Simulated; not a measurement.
**Run report: WN₂, geometry relaxation (part 1 of 2)**

System: WN₂ (R-3m, 3 atoms in the cell).
Method: DFT PBEsol, scalar-relativistic, plane waves, PAW, no spin polarisation.

The structure derives from an entry of the Crystallography Open Database.

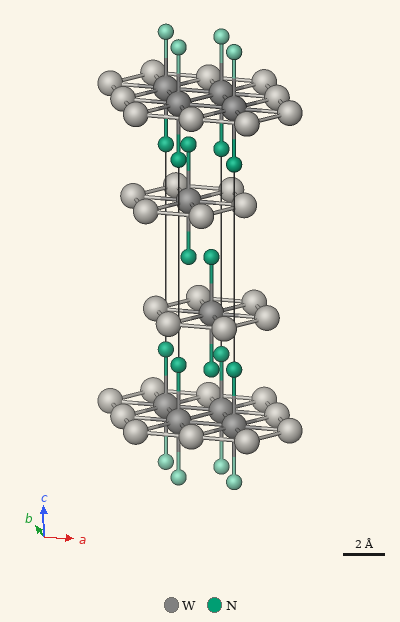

*The structure as given in the input (ball-and-stick view of the cell 3 times as large as that of the calculation, set on its symmetry axes, seen slightly off an axis; neighbours outside the cell are drawn fainter).*

## Input file
```yaml
crystal:
  lattice:
    - [1.4497999575, 0.8370423958, 5.4848318278]
    - [-1.4497999575, 0.8370423958, 5.4848318278]
    - [0.0, -1.6740847914, 5.4848318278]
  atoms:
    - { symbol: W, position: [0.0, 0.0, 0.0] }
    - { symbol: "N", position: [0.177, 0.177, 0.177] }
    - { symbol: "N", position: [0.823, 0.823, 0.823] }
basis:
  ecutwfc: 420
  ecutrho_ratio: 4
kpoints:
  mp_grid: { grid: [14, 14, 14] }
hamiltonian:
  xc: pbesol
scf:
  occupations: { method: gaussian, width: 0.05 }
output:
  forces: true
  stress: true
  eigenvalues: true
relax:
  f_tol: 0.01
  max_steps: 60
  cell: { stress_tol: 0.04 }
```

Machine: 8 threads of Arm Neoverse V2, 24 GiB of memory available, shared host.

Launched with:
```bash
dft run input.yaml --threads 8 --pin off --max-ram 15360MiB --backend cpu --events-out ev --progress --plain --runs-dir out
```

## What the program printed
```
basis.fft_grid_basis auto: the FFT boxes are laid along the combinations [[1, 0, -1], [0, 1, -1], [0, 0, 1]] of the cell's own vectors, 2.900, 2.900 and 5.735 Å long. The dense box has 20×20×40 points. Along the cell's own vectors, as sized, it would have 40×40×40, 4.00 times as many. Of the 12 symmetry operations that the crystal satisfies within crystal.symmetry.tolerance (time reversal apart; of a slab, those that keep its plane) the dense box along the cell's own vectors carries 12, and the one as laid loses 8 of those. basis.fft_grid_basis: typed keeps the cell's own vectors: state it where this run's energies or levels are differenced outside the engine with another run's, or held beside a run that keeps those vectors.
Engine: dft, aarch64-unknown-linux-gnu
Pseudopotentials: kind: paw
Pseudopotential: W, paw, valence charge 14, recommended cutoff 420 eV (normal), W.paw
Pseudopotential: N, paw, valence charge 5, recommended cutoff 420 eV (normal), N.paw
Functional definition: PBEsol
  exchange = pbesol_x
  correlation = pbesol_c
Crystal: 3 atoms, lattice volume = 39.937 Å³
Basis set: ecut = 420 eV, 793 PW (Γ), FFT grids on a1−a3, a2−a3, a3, exchange–correlation on 40×40×80 points (8 copies of the dense FFT grid, shifted against one another)
Bands: 16, of which v1, the nominal top of the filled ones, is band 12 counted from 1 (11 counted from 0)
Symmetry: 12 space group operations
Space group: R-3m (ITA 166), of the structure as read, at distance tolerance 3.4e-5 Å
k-points: 288 of 2744
Non-local potential: W, projectors of the file, l = 0: 3, l = 1: 2, l = 2: 2, l = 3: 1
Non-local potential: N, projectors of the file, l = 0: 2, l = 1: 2, l = 2: 1
PAW form: soft (Blöchl's): semilocal exchange-correlation on the pseudo side does not see the compensation charge
PAW frozen core: W, regenerated for the run's functional, and the local potential with it (the file was generated under x = pbe(κ = 0.804, μ = 0.2195149727645171), c = pbe(β = 0.06672455060314922))
PAW frozen core: N, regenerated for the run's functional, and the local potential with it (the file was generated under x = pbe(κ = 0.804, μ = 0.2195149727645171), c = pbe(β = 0.06672455060314922))
PAW one-centre angular grid: W, 590 points (default); XC on 64 Gauss nodes
PAW one-centre angular grid: N, 110 points (default); XC on 64 Gauss nodes
Initial density: superposition of atomic densities (neutral atoms: chi_scale 0, normalization atom), corrected by the library's trained network
Initial wavefunctions: pseudopotential atomic-orbital guess
Functional: x = pbesol(κ = 0.804, μ = 0.12345679012345678), c = pbesol(β = 0.046)
SCF iter   1: F=—  HF=-11005.181455 eV  |F-HF|=—  |Δ(HF+E_count)|=         —  Δρ=1.57e-2  dr2=1.14e-1  ethr=1.77e-3  ⟨swp⟩=5.3  Hψ=20075  notcnv=0
preconditioner: auto → none  [metal: Δε(μ)=0.003 eV  Ē_g=7.995 eV  σ=0.050 eV  W_gap=0.03  n_scr=4 (ndim 8)  ℏωp=23.5 eV  f_vac=0.000  D(μ)=1.45/eV (n_scr^D=10)  sad-step TF]
SCF iter   2: F=—  HF=-11005.171152 eV  |F-HF|=—  |Δ(HF+E_count)|=   1.03e-2  Δρ=8.24e-3  dr2=4.74e-2  ethr=4.75e-4  ⟨swp⟩=1.4  Hψ=7102  notcnv=0  defer=3
SCF iter   3: F=—  HF=-11005.166178 eV  |F-HF|=—  |Δ(HF+E_count)|=   4.97e-3  Δρ=1.51e-3  dr2=8.78e-4  ethr=1.97e-4  ⟨swp⟩=2.1  Hψ=5669  notcnv=0  defer=3
SCF iter   4: F=—  HF=-11005.166116 eV  |F-HF|=—  |Δ(HF+E_count)|=   6.16e-5  Δρ=4.28e-4  dr2=1.23e-4  ethr=3.66e-6  ⟨swp⟩=1.9  Hψ=5545  notcnv=0  defer=3
SCF iter   5: F=—  HF=-11005.166107 eV  |F-HF|=—  |Δ(HF+E_count)|=   9.66e-6  Δρ=1.19e-4  dr2=1.00e-5  ethr=5.11e-7  ⟨swp⟩=1.0  Hψ=4603  notcnv=0  defer=3
SCF iter   6: F=—  HF=-11005.166116 eV  |F-HF|=—  |Δ(HF+E_count)|=   9.24e-6  Δρ=2.11e-5  dr2=4.46e-7  ethr=4.18e-8  ⟨swp⟩=1.1  Hψ=4622  notcnv=0  defer=3
SCF iter   7: F=-11005.166116 eV  HF=-11005.166116 eV  |F-HF|=8.55e-11  |Δ(HF+E_count)|=   4.37e-9  Δρ=3.38e-6  dr2=1.81e-9  ethr=4.17e-10  ⟨swp⟩=4.5  Hψ=15417  notcnv=0
SCF 1 converged in 7 iterations: F = -11005.166116 eV  dr2 = 1.81e-9
  greatest PAW one-centre occupation: 1.000 electrons in one spin orbital (limit 2), on the W atom at site 0 (counted from 0), in its partial waves of l = 0
relax step   1: F+E_penalty+E_count = -11005.16611594 eV  Δ(F+E_penalty+E_count) = +0.000e0 eV  max|allowed force component| = 4.269e-1 eV/Å  Δτ_max = 0.0000 Å  P = -25.822 GPa  Ω = 39.937 Å³  (7 SCF iters, dr2 threshold 1.00e-7 eV, accepted)
Crystal: 3 atoms, lattice volume = 35.030 Å³
Basis set: ecut = 420 eV, 683 PW (Γ), FFT grids on a1−a3, a2−a3, a3, exchange–correlation on 40×40×80 points (8 copies of the dense FFT grid, shifted against one another)
Initial density: handed on by an earlier stage of this run
Initial wavefunctions: those handed on with the density
SCF iter   1: F=—  HF=-11006.100170 eV  |F-HF|=—  |Δ(HF+E_count)|=         —  Δρ=4.16e-2  dr2=2.36e0  ethr=3.10e-3  ⟨swp⟩=6.3  Hψ=25796  notcnv=0
preconditioner: auto → none  [metal: Δε(μ)=0.011 eV  Ē_g=8.689 eV  σ=0.050 eV  W_gap=0.12  n_scr=4 (ndim 8)  ℏωp=25.1 eV  f_vac=0.000  D(μ)=2.12/eV (n_scr^D=28)]
SCF iter   2: F=—  HF=-11005.900875 eV  |F-HF|=—  |Δ(HF+E_count)|=   1.99e-1  Δρ=1.15e-2  dr2=7.60e-2  ethr=3.10e-3  ⟨swp⟩=1.7  Hψ=7174  notcnv=0  defer=1
SCF iter   3: F=—  HF=-11005.890969 eV  |F-HF|=—  |Δ(HF+E_count)|=   9.91e-3  Δρ=4.07e-3  dr2=8.44e-3  ethr=3.17e-4  ⟨swp⟩=2.1  Hψ=5635  notcnv=0  defer=8
SCF iter   4: F=—  HF=-11005.889875 eV  |F-HF|=—  |Δ(HF+E_count)|=   1.09e-3  Δρ=7.96e-4  dr2=1.70e-4  ethr=3.52e-5  ⟨swp⟩=1.1  Hψ=4639  notcnv=0  defer=8
SCF iter   5: F=—  HF=-11005.889872 eV  |F-HF|=—  |Δ(HF+E_count)|=   3.83e-6  Δρ=8.23e-5  dr2=1.89e-6  ethr=7.07e-7  ⟨swp⟩=2.1  Hψ=5604  notcnv=0  defer=8
SCF iter   6: F=-11005.889872 eV  HF=-11005.889872 eV  |F-HF|=3.85e-9  |Δ(HF+E_count)|=   4.67e-7  Δρ=1.51e-5  dr2=4.07e-8  ethr=1.25e-9  ⟨swp⟩=6.5  Hψ=22017  notcnv=0
SCF 2 converged in 6 iterations: F = -11005.889872 eV  dr2 = 4.07e-8
relax step   2: F+E_penalty+E_count = -11005.88987213 eV  Δ(F+E_penalty+E_count) = -7.238e-1 eV  max|allowed force component| = 1.156e0 eV/Å  Δτ_max = 0.0622 Å  P = -12.466 GPa  Ω = 35.030 Å³  energy of the carried Pulay correction = +1.598e-2 eV  (6 SCF iters, dr2 threshold 3.00e-7 eV, accepted)
[... from here on the SCF iterations and repeated set-up lines of each step are left out, up to the last step ...]
SCF 3 converged in 6 iterations: F = -11006.368156 eV  dr2 = 1.32e-7
relax step   3: F+E_penalty+E_count = -11006.36815632 eV  Δ(F+E_penalty+E_count) = -4.783e-1 eV  max|allowed force component| = 1.838e0 eV/Å  Δτ_max = 0.1454 Å  P = +9.903 GPa  Ω = 30.370 Å³  energy of the carried Pulay correction = +3.324e-2 eV  (6 SCF iters, dr2 threshold 3.00e-7 eV, accepted)
SCF 4 converged in 6 iterations: F = -11006.810103 eV  dr2 = 6.77e-9
relax step   4: F+E_penalty+E_count = -11006.81010282 eV  Δ(F+E_penalty+E_count) = -4.419e-1 eV  max|allowed force component| = 2.017e0 eV/Å  Δτ_max = 0.1803 Å  P = +16.987 GPa  Ω = 27.710 Å³  energy of the carried Pulay correction = +4.416e-2 eV  (6 SCF iters, dr2 threshold 3.00e-7 eV, accepted)
SCF 5 converged in 6 iterations: F = -11007.841438 eV  dr2 = 4.52e-8
relax step   5: F+E_penalty+E_count = -11007.84143755 eV  Δ(F+E_penalty+E_count) = -1.031e0 eV  max|allowed force component| = 2.613e0 eV/Å  Δτ_max = 0.1723 Å  P = +28.506 GPa  Ω = 26.321 Å³  energy of the carried Pulay correction = +5.021e-2 eV  (6 SCF iters, dr2 threshold 3.00e-7 eV, accepted)
SCF 6 converged in 7 iterations: F = -11009.160141 eV  dr2 = 1.17e-8
relax step   6: F+E_penalty+E_count = -11009.16014127 eV  Δ(F+E_penalty+E_count) = -1.319e0 eV  max|allowed force component| = 3.027e0 eV/Å  Δτ_max = 0.1607 Å  P = +53.248 GPa  Ω = 25.552 Å³  energy of the carried Pulay correction = +5.366e-2 eV  (7 SCF iters, dr2 threshold 3.00e-7 eV, accepted)
SCF 7 converged in 6 iterations: F = -11011.281786 eV  dr2 = 1.30e-7
relax step   7: F+E_penalty+E_count = -11011.28178560 eV  Δ(F+E_penalty+E_count) = -2.122e0 eV  max|allowed force component| = 3.679e0 eV/Å  Δτ_max = 0.1566 Å  P = +33.676 GPa  Ω = 27.570 Å³  energy of the carried Pulay correction = +4.476e-2 eV  (6 SCF iters, dr2 threshold 3.00e-7 eV, accepted)
SCF 8 converged in 7 iterations: F = -11012.681514 eV  dr2 = 1.07e-8
relax step   8: F+E_penalty+E_count = -11012.68151402 eV  Δ(F+E_penalty+E_count) = -1.400e0 eV  max|allowed force component| = 1.200e0 eV/Å  Δτ_max = 0.1952 Å  P = +29.923 GPa  Ω = 29.208 Å³  energy of the carried Pulay correction = +3.790e-2 eV  (7 SCF iters, dr2 threshold 3.00e-7 eV, accepted)
SCF 9 converged in 6 iterations: F = -11013.110378 eV  dr2 = 1.22e-7
relax step   9: F+E_penalty+E_count = -11013.11037825 eV  Δ(F+E_penalty+E_count) = -4.289e-1 eV  max|allowed force component| = 1.603e0 eV/Å  Δτ_max = 0.0811 Å  P = -4.785 GPa  Ω = 32.786 Å³  energy of the carried Pulay correction = +2.401e-2 eV  (6 SCF iters, dr2 threshold 3.00e-7 eV, accepted)
SCF 10 converged in 7 iterations: F = -11013.315285 eV  dr2 = 1.40e-8
relax step  10: F+E_penalty+E_count = -11013.31528546 eV  Δ(F+E_penalty+E_count) = -2.049e-1 eV  max|allowed force component| = 5.007e-1 eV/Å  Δτ_max = 0.1161 Å  P = +1.755 GPa  Ω = 34.173 Å³  energy of the carried Pulay correction = +1.899e-2 eV  (7 SCF iters, dr2 threshold 3.00e-7 eV, accepted)
SCF 11 converged in 7 iterations: F = -11013.374860 eV  dr2 = 9.41e-9
relax step  11: F+E_penalty+E_count = -11013.37485971 eV  Δ(F+E_penalty+E_count) = -5.957e-2 eV  max|allowed force component| = 1.380e-1 eV/Å  Δτ_max = 0.0954 Å  P = +4.058 GPa  Ω = 36.138 Å³  energy of the carried Pulay correction = +1.219e-2 eV  (7 SCF iters, dr2 threshold 3.00e-7 eV, accepted)
SCF 12 converged in 6 iterations: F = -11013.388656 eV  dr2 = 5.77e-8
relax step  12: F+E_penalty+E_count = -11013.38865637 eV  Δ(F+E_penalty+E_count) = -1.380e-2 eV  max|allowed force component| = 8.617e-2 eV/Å  Δτ_max = 0.0363 Å  P = -0.036 GPa  Ω = 37.747 Å³  energy of the carried Pulay correction = +6.883e-3 eV  (6 SCF iters, dr2 threshold 3.00e-7 eV, accepted)
SCF 13 converged in 6 iterations: F = -11013.391547 eV  dr2 = 1.47e-7
relax step  13: F+E_penalty+E_count = -11013.39154665 eV  Δ(F+E_penalty+E_count) = -2.890e-3 eV  max|allowed force component| = 1.659e-2 eV/Å  Δτ_max = 0.0378 Å  P = +0.321 GPa  Ω = 38.873 Å³  energy of the carried Pulay correction = +3.294e-3 eV  (6 SCF iters, dr2 threshold 3.00e-7 eV, accepted)
SCF 14 converged in 6 iterations: F = -11013.390937 eV  dr2 = 1.45e-7
relax step  14: F+E_penalty+E_count = -11013.39093659 eV  Δ(F+E_penalty+E_count) = +6.101e-4 eV  max|allowed force component| = 1.324e-2 eV/Å  Δτ_max = 0.0290 Å  P = +0.452 GPa  Ω = 39.891 Å³  energy of the carried Pulay correction = +1.385e-4 eV  (6 SCF iters, dr2 threshold 3.00e-7 eV, accepted)
SCF 15 converged in 6 iterations: F = -11013.389451 eV  dr2 = 2.64e-8
relax step  15: F+E_penalty+E_count = -11013.38945120 eV  Δ(F+E_penalty+E_count) = +1.485e-3 eV  max|allowed force component| = 2.293e-2 eV/Å  Δτ_max = 0.0183 Å  P = +0.113 GPa  Ω = 40.570 Å³  energy of the carried Pulay correction = -1.921e-3 eV  (6 SCF iters, dr2 threshold 3.00e-7 eV, accepted)
SCF 16 converged in 5 iterations: F = -11013.388957 eV  dr2 = 2.36e-8
relax step  16: F+E_penalty+E_count = -11013.38895700 eV  Δ(F+E_penalty+E_count) = +4.942e-4 eV  max|allowed force component| = 1.137e-2 eV/Å  Δτ_max = 0.0035 Å  P = -0.089 GPa  Ω = 40.757 Å³  energy of the carried Pulay correction = -2.483e-3 eV  (5 SCF iters, dr2 threshold 1.49e-7 eV, accepted)
SCF 17 converged in 5 iterations: F = -11013.388784 eV  dr2 = 1.64e-9
relax step  17: F+E_penalty+E_count = -11013.38878372 eV  Δ(F+E_penalty+E_count) = +1.733e-4 eV  max|allowed force component| = 3.386e-5 eV/Å  Δτ_max = 0.0022 Å  P = -0.001 GPa  Ω = 40.818 Å³  energy of the carried Pulay correction = -2.666e-3 eV  (5 SCF iters, dr2 threshold 2.25e-8 eV, accepted)
SCF 18 converged in 7 iterations: F = -11013.394348 eV  dr2 = 8.02e-13
relax step  18: F+E_penalty+E_count = -11013.39434793 eV  Δ(F+E_penalty+E_count) = -5.564e-3 eV  max|allowed force component| = 1.249e-3 eV/Å  Δτ_max = 0.0000 Å  P = +0.181 GPa  Ω = 40.818 Å³  stress off target by 3.24e-1 GPa  SCF on the basis re-selected at this cell (its energy is not comparable with the rows above)  (7 SCF iters)
SCF 19 converged in 6 iterations: F = -11013.396018 eV  dr2 = 2.85e-8
relax step  19: F+E_penalty+E_count = -11013.39601823 eV  Δ(F+E_penalty+E_count) = -1.670e-3 eV  max|allowed force component| = 1.888e-3 eV/Å  Δτ_max = 0.0137 Å  P = -0.045 GPa  Ω = 40.320 Å³  energy of the carried Pulay correction = +1.415e-3 eV  (6 SCF iters, dr2 threshold 2.62e-7 eV, accepted)
SCF 20 converged in 4 iterations: F = -11013.396095 eV  dr2 = 6.37e-9
relax step  20: F+E_penalty+E_count = -11013.39609497 eV  Δ(F+E_penalty+E_count) = -7.674e-5 eV  max|allowed force component| = 5.467e-5 eV/Å  Δτ_max = 0.0007 Å  P = -0.002 GPa  Ω = 40.293 Å³  energy of the carried Pulay correction = +1.488e-3 eV  (4 SCF iters, dr2 threshold 1.34e-8 eV, accepted)
SCF 21 converged in 6 iterations: F = -11013.394699 eV  dr2 = 1.55e-11
relax step  21: F+E_penalty+E_count = -11013.39469947 eV  Δ(F+E_penalty+E_count) = +1.395e-3 eV  max|allowed force component| = 4.400e-4 eV/Å  Δτ_max = 0.0000 Å  P = -0.006 GPa  Ω = 40.293 Å³  stress off target by 5.66e-2 GPa  SCF on the basis re-selected at this cell (its energy is not comparable with the rows above)  (6 SCF iters)
SCF 22 converged in 6 iterations: F = -11013.395575 eV  dr2 = 4.09e-9
relax step  22: F+E_penalty+E_count = -11013.39557501 eV  Δ(F+E_penalty+E_count) = -8.755e-4 eV  max|allowed force component| = 2.978e-3 eV/Å  Δτ_max = 0.0076 Å  P = +0.020 GPa  Ω = 40.008 Å³  energy of the carried Pulay correction = +8.335e-4 eV  (6 SCF iters, dr2 threshold 8.01e-9 eV, accepted)
SCF 23 converged in 7 iterations: F = -11013.395416 eV  dr2 = 1.68e-12
relax step  23: F+E_penalty+E_count = -11013.39541551 eV  Δ(F+E_penalty+E_count) = +1.595e-4 eV  max|allowed force component| = 9.115e-5 eV/Å  Δτ_max = 0.0014 Å  P = +0.000 GPa  Ω = 40.064 Å³  energy of the carried Pulay correction = +6.711e-4 eV  (7 SCF iters, accepted)
iter 1 solved again at ethr=2.05e-7 eV; its pass at ethr=3.10e-3 eV (dr2=4.93e-5 eV) is discarded
SCF iter   1: F=—  HF=-11013.394777 eV  |F-HF|=—  |Δ(HF+E_count)|=         —  Δρ=3.72e-5  dr2=8.41e-8  ethr=2.05e-7  ⟨swp⟩=4.0  Hψ=39874  notcnv=0
preconditioner: auto → none  [insulator: Δε(μ)=0.202 eV  Ē_g=9.832 eV  σ=0.050 eV  W_gap=1.00  n_scr=10 (ndim 8)  ℏωp=23.5 eV  f_vac=0.158  D(μ)=0.00/eV (n_scr^D=0)  ε∞_Penn≈6.7]
SCF iter   2: F=—  HF=-11013.394779 eV  |F-HF|=—  |Δ(HF+E_count)|=   1.94e-6  Δρ=2.08e-5  dr2=8.53e-8  ethr=3.51e-10  ⟨swp⟩=3.0  Hψ=9565  notcnv=0
SCF iter   3: F=—  HF=-11013.394779 eV  |F-HF|=—  |Δ(HF+E_count)|=   2.82e-8  Δρ=1.42e-5  dr2=5.14e-8  ethr=3.51e-10  ⟨swp⟩=2.0  Hψ=6796  notcnv=0
SCF iter   4: F=—  HF=-11013.394779 eV  |F-HF|=—  |Δ(HF+E_count)|=   1.28e-8  Δρ=2.44e-6  dr2=3.18e-10  ethr=2.14e-10  ⟨swp⟩=2.5  Hψ=6733  notcnv=0
SCF iter   5: F=—  HF=-11013.394779 eV  |F-HF|=—  |Δ(HF+E_count)|=   1.33e-9  Δρ=5.65e-7  dr2=3.55e-11  ethr=1.33e-12  ⟨swp⟩=3.0  Hψ=9215  notcnv=0
SCF iter   6: F=-11013.394779 eV  HF=-11013.394779 eV  |F-HF|=1.82e-12  |Δ(HF+E_count)|=  4.91e-11  Δρ=8.70e-8  dr2=1.63e-12  ethr=1.00e-12  ⟨swp⟩=7.9  Hψ=25549  notcnv=0
SCF 24 converged in 6 iterations: F = -11013.394779 eV  dr2 = 1.63e-12
relax step  24: F+E_penalty+E_count = -11013.39477886 eV  Δ(F+E_penalty+E_count) = +6.367e-4 eV  max|allowed force component| = 2.726e-4 eV/Å  Δτ_max = 0.0000 Å  P = -0.003 GPa  Ω = 40.064 Å³  stress off target by 2.56e-2 GPa  SCF on the basis re-selected at this cell (its energy is not comparable with the rows above)  (6 SCF iters)
```

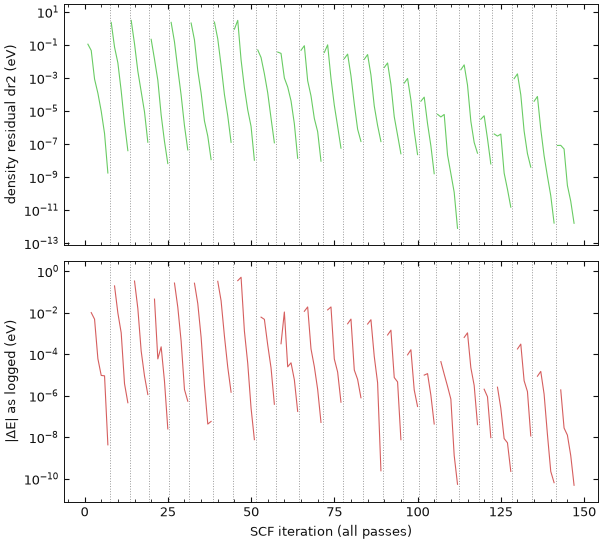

*Convergence of the self-consistent field: density residual dr2 and size of the energy change against the SCF iteration. The dotted lines part the SCF passes of the relaxation: geometry steps, rejected trials and re-solves on a re-selected basis.*

The 24 passes take 4 to 7 iterations each, 147 in all.

Time and hardware: the PBEsol cell relaxation behind this (3 atoms in its input) took 32 s of wall time on 8 threads of Arm Neoverse V2. The machine was shared, so the time is rough. The program was a development build.
